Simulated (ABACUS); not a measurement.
## Run report: ZrO2, single-point calculation (part 2 of 3)

ZrO2 (12 atoms in the cell); Kohn-Sham DFT of a periodic cell, PBE, PseudoDojo NC SR 0.4.1 PBE standard, no spin polarisation (ABACUS 3.10.1); cutoff 1142.88 eV, 5×5×5 k-mesh, fermi-dirac of 0.05 eV. The structure derives from an entry of the Crystallography Open Database.

Geometry of the input (Å; fractional positions):
```
5.1487  0.0000  0.0000
0.0000  5.2023  0.0000
-0.8478  0.0000  5.2552
Zr 0.2762  0.4603  0.7090
Zr 0.7238  0.9603  0.7910
Zr 0.7238  0.5397  0.2910
Zr 0.2762  0.0397  0.2090
O  0.0694  0.1685  0.8463
O  0.9306  0.6685  0.6537
O  0.9306  0.8315  0.1537
O  0.0694  0.3315  0.3463
O  0.4490  0.7441  0.9792
O  0.5510  0.2441  0.5208
O  0.5510  0.2559  0.0208
O  0.4490  0.7559  0.4792
```

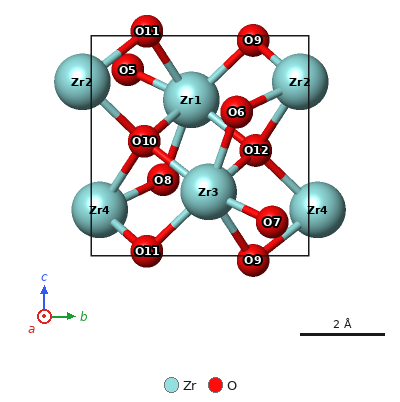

Figure 1. The input geometry (ball-and-stick view of the cell of the calculation, along the a axis; atoms are numbered from 1 in the order of the input).

## Log, continued
```
 SETUP NONLOCAL PSEUDOPOTENTIALS IN PLANE WAVE BASIS
 Zr non-local projectors:
 projector 1 L=0
 projector 2 L=0
 projector 3 L=1
 projector 4 L=1
 projector 5 L=2
 projector 6 L=2
 O non-local projectors:
 projector 1 L=0
 projector 2 L=0
 projector 3 L=1
 projector 4 L=1
 projector 5 L=2
      TOTAL NUMBER OF NONLOCAL PROJECTORS = 176

 Init Non-Local PseudoPotential table :
 Init Non-Local-Pseudopotential done.

                                     npwx = 12373

 Make real space PAO into reciprocal space.
       max mesh points in Pseudopotential = 1001
     dq(describe PAO in reciprocal space) = 0.01
                                    max q = 1104

 number of pseudo atomic orbitals for Zr is 4
WARNING: norm of atomic wavefunction # 3 of atomic type Zr is 0.999918, renormalized
WARNING: norm of atomic wavefunction # 4 of atomic type Zr is 0.999492, renormalized

 number of pseudo atomic orbitals for O is 2

 -------------------------------------------
 SELF-CONSISTENT
 -------------------------------------------
                                 init_chg = atomic

 PW ALGORITHM --------------- ION=   1  ELEC=   1--------------------------------

 Density error is 4.28447590717
                          Error Threshold = 0.01
----------------------------------------------------------
     Energy           Rydberg                 eV
----------------------------------------------------------
 E_KohnSham     -669.4671799092      -9108.5682707565
 E_Harris       -656.7378006060      -8935.3761802293
 E_Fermi        0.8078976155         10.9920109712
----------------------------------------------------------

 PW ALGORITHM --------------- ION=   1  ELEC=   2--------------------------------

 Density error is 5.79304426758
                          Error Threshold = 0.00446299573664
----------------------------------------------------------
     Energy           Rydberg                 eV
----------------------------------------------------------
 E_KohnSham     -670.0421630601      -9116.3913178623
 E_Harris       -684.6878192693      -9315.6556932564
 E_Fermi        0.9864212296         13.4209493507
----------------------------------------------------------

 PW ALGORITHM --------------- ION=   1  ELEC=   3--------------------------------

 Density error is 0.120256195459
                          Error Threshold = 0.00446299573664
----------------------------------------------------------
     Energy           Rydberg                 eV
----------------------------------------------------------
 E_KohnSham     -671.2848892623      -9133.2994752669
 E_Harris       -670.4111335957      -9121.4114195401
 E_Fermi        0.9034390946         12.2919194828
----------------------------------------------------------

 PW ALGORITHM --------------- ION=   1  ELEC=   4--------------------------------

 Density error is 0.0185888637273
                          Error Threshold = 0.00012526687027
----------------------------------------------------------
     Energy           Rydberg                 eV
----------------------------------------------------------
 E_KohnSham     -671.3077024641      -9133.6098647998
 E_Harris       -671.1328155968      -9131.2304068996
 E_Fermi        0.8909072179         12.1214145528
----------------------------------------------------------

 PW ALGORITHM --------------- ION=   1  ELEC=   5--------------------------------

 Density error is 0.00240278595454
                          Error Threshold = 1.93633997159e-05
----------------------------------------------------------
     Energy           Rydberg                 eV
----------------------------------------------------------
 E_KohnSham     -671.3125748883      -9133.6761575323
 E_Harris       -671.3952406604      -9134.8008830625
 E_Fermi        0.8831073911         12.0152924643
----------------------------------------------------------

 PW ALGORITHM --------------- ION=   1  ELEC=   6--------------------------------

 Density error is 0.000260178289741
                          Error Threshold = 2.50290203597e-06
----------------------------------------------------------
     Energy           Rydberg                 eV
----------------------------------------------------------
 E_KohnSham     -671.3127988423      -9133.6792045833
 E_Harris       -671.2878143609      -9133.3392732750
 E_Fermi        0.8853215106         12.0454171065
----------------------------------------------------------

 PW ALGORITHM --------------- ION=   1  ELEC=   7--------------------------------

 Density error is 8.06280929651e-06
                          Error Threshold = 2.71019051814e-07
----------------------------------------------------------
     Energy           Rydberg                 eV
----------------------------------------------------------
 E_KohnSham     -671.3128756970      -9133.6802502452
 E_Harris       -671.3179783915      -9133.7496759656
 E_Fermi        0.8867863647         12.0653474685
----------------------------------------------------------

 PW ALGORITHM --------------- ION=   1  ELEC=   8--------------------------------

 Density error is 3.16046184508e-06
                          Error Threshold = 8.39875968386e-09
----------------------------------------------------------
     Energy           Rydberg                 eV
----------------------------------------------------------
 E_KohnSham     -671.3128751547      -9133.6802428660
 E_Harris       -671.3132298983      -9133.6850694005
 E_Fermi        0.8867071800         12.0642701060
----------------------------------------------------------

 PW ALGORITHM --------------- ION=   1  ELEC=   9--------------------------------

 Density error is 5.71848179962e-07
                          Error Threshold = 3.29214775529e-09
----------------------------------------------------------
     Energy           Rydberg                 eV
----------------------------------------------------------
 E_KohnSham     -671.3128761887      -9133.6802569353
 E_Harris       -671.3114599077      -9133.6609874432
 E_Fermi        0.8865249628         12.0617909140
----------------------------------------------------------

 PW ALGORITHM --------------- ION=   1  ELEC=  10--------------------------------

 Density error is 3.7384282503e-08
                          Error Threshold = 5.9567518746e-10
----------------------------------------------------------
     Energy           Rydberg                 eV
----------------------------------------------------------
 E_KohnSham     -671.3128762374      -9133.6802575968
 E_Harris       -671.3126355813      -9133.6769833036
 E_Fermi        0.8865790487         12.0625267903
----------------------------------------------------------

 PW ALGORITHM --------------- ION=   1  ELEC=  11--------------------------------

 Density error is 9.27000941285e-10
                          Error Threshold = 3.89419609407e-11
----------------------------------------------------------
     Energy           Rydberg                 eV
----------------------------------------------------------
 E_KohnSham     -671.3128762488      -9133.6802577529
 E_KS(sigma->0) -671.3128762488      -9133.6802577529
 E_Harris       -671.3126655624      -9133.6773912177
 E_band         -26.1302223136       -355.5199134717
 E_one_elec     -128.9032466044      -1753.8186445190
 E_Hartree      122.4240591675       1665.6647769676
 E_xc           -147.7567396222      -2010.3335767643
 E_Ewald        -517.0769491898      -7035.1928134371
 E_entropy(-TS) -0.0000000000        -0.0000000000
 E_descf        0.0000000000         0.0000000000
 E_exx          0.0000000000         0.0000000000
 E_Fermi        0.8865943660         12.0627351920
----------------------------------------------------------

 charge density convergence is achieved
 final etot is -9133.6802578 eV
 EFERMI = 12.062735192 eV

 STATE ENERGY(eV) AND OCCUPATIONS    NSPIN == 1
 1/10 kpoint (Cartesian) = 0.0000 0.0000 0.0000 (12373 pws)
       1       -36.9480      0.0160000
       2       -36.8864      0.0160000
       3       -36.8782      0.0160000
       4       -36.8782      0.0160000
       5       -15.5921      0.0160000
       6       -15.5320      0.0160000
       7       -15.5254      0.0160000
       8       -15.1869      0.0160000
       9       -15.1044      0.0160000
      10       -15.0488      0.0160000
      11       -14.9911      0.0160000
      12       -14.9590      0.0160000
      13       -14.9216      0.0160000
      14       -14.8886      0.0160000
      15       -14.8458      0.0160000
      16       -14.7702      0.0160000
      17       -6.96469      0.0160000
      18       -5.98524      0.0160000
      19       -5.82180      0.0160000
      20       -5.73425      0.0160000
      21       -5.16301      0.0160000
      22       -5.08980      0.0160000
      23       -4.87918      0.0160000
      24       -4.77564      0.0160000
      25        5.57979      0.0160000
      26        5.58523      0.0160000
      27        6.03255      0.0160000
      28        6.18313      0.0160000
      29        6.18351      0.0160000
      30        6.53128      0.0160000
      31        7.36932      0.0160000
      32        7.52843      0.0160000
      33        7.80706      0.0160000
      34        8.00003      0.0160000
      35        8.04670      0.0160000
      36        8.11394      0.0160000
      37        8.70628      0.0160000
      38        8.75073      0.0160000
      39        8.79931      0.0160000
      40        8.84654      0.0160000
      41        8.95283      0.0160000
      42        9.39700      0.0160000
      43        9.48800      0.0160000
      44        9.77348      0.0160000
      45        9.99847      0.0160000
      46        10.0878      0.0160000
      47        10.3712      0.0160000
      48        10.5921      0.0160000
      49        14.6341    7.39933e-25
      50        14.9754    8.02963e-28
      51        15.2507    3.26149e-30
      52        15.5214    1.45293e-32
      53        15.6040    2.78762e-33
      54        15.9957    1.10269e-36
      55        16.0992    1.39320e-37
      56        16.4091    2.82914e-40
      57        16.4506    1.23455e-40
      58        16.9915    2.47526e-45

 2/10 kpoint (Cartesian) = 0.038845 0.0000 0.0062664 (12366 pws)
       1       -36.9418      0.0320000
       2       -36.8882      0.0320000
       3       -36.8843      0.0320000
       4       -36.8763      0.0320000
       5       -15.5333      0.0320000
       6       -15.5179      0.0320000
       7       -15.4883      0.0320000
       8       -15.2165      0.0320000
       9       -15.0816      0.0320000
      10       -15.0412      0.0320000
      11       -15.0302      0.0320000
      12       -14.9913      0.0320000
      13       -14.9200      0.0320000
      14       -14.9095      0.0320000
      15       -14.8601      0.0320000
      16       -14.8086      0.0320000
      17       -6.80624      0.0320000
      18       -5.88785      0.0320000
      19       -5.83630      0.0320000
      20       -5.75678      0.0320000
      21       -5.12007      0.0320000
      22       -5.06654      0.0320000
      23       -5.03815      0.0320000
      24       -4.87608      0.0320000
      25        5.73126      0.0320000
      26        5.77762      0.0320000
      27        5.85363      0.0320000
      28        6.12167      0.0320000
      29        6.19974      0.0320000
      30        6.78313      0.0320000
      31        7.27971      0.0320000
      32        7.32376      0.0320000
      33        7.73846      0.0320000
      34        7.78940      0.0320000
      35        8.11094      0.0320000
      36        8.38651      0.0320000
      37        8.40896      0.0320000
      38        8.60219      0.0320000
      39        8.94904      0.0320000
      40        8.99336      0.0320000
      41        9.21570      0.0320000
      42        9.27894      0.0320000
      43        9.56691      0.0320000
      44        9.78089      0.0320000
      45        9.92536      0.0320000
      46        10.0808      0.0320000
      47        10.0834      0.0320000
      48        10.5685      0.0320000
      49        14.7183    2.74832e-25
      50        14.7849    7.26273e-26
      51        15.1058    1.18385e-28
      52        15.4540    1.11941e-31
      53        15.8501    4.06088e-35
      54        15.9439    6.21910e-36
      55        16.0473    7.86068e-37
      56        16.2975    5.27808e-39
      57        16.7026    1.59806e-42
      58        16.9392    1.40957e-44
```

Command: `OMP_NUM_THREADS=1 mpirun -np 4 abacus > log`.
